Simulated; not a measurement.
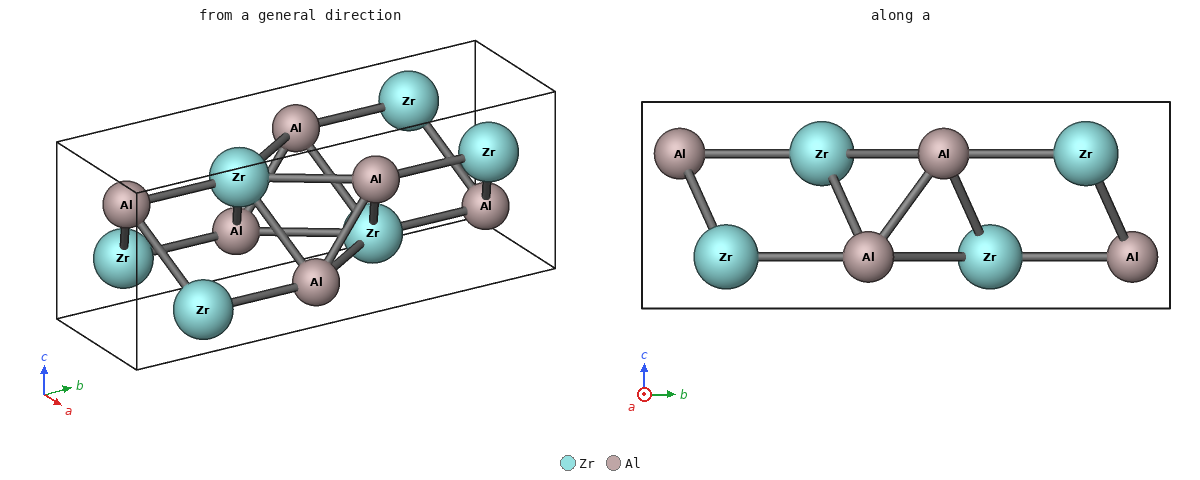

This ball-and-stick model is shown from a general direction and along the a axis. The outline marks the conventional unit cell.

Cell constants: a = 3.379 Å, b = 10.896 Å, c = 4.263 Å, α = 90.00°, β = 90.00°, γ = 90.00°.

Bond cut-offs: Al–Al up to 2.95 Å, Al–Zr up to 3.23 Å (cut-off distances).

Q: Find the formula by counting the atoms in the cell.

A: ZrAl. The cell holds 4 Zr, 4 Al, counting shared atoms by their share.

Q: State the lattice type.

A: Base-centred orthorhombic.

Q: Which space group describes the structure?

A: Cmcm (No. 63), with Zr on 4c and Al on 4c.

Q: How far does the bonding extend?

A: The bonds build a three-dimensional framework.

The initial geometry was a structure listed in the Materials Project. Earlier steps of the study may have refined or changed the cell and positions. It went into a calculation with the program.

Timing: the PBEsol single point behind this (4 atoms in its input) needed 13 s (wall time) on 2 threads (processor not recorded). The program was a development build.
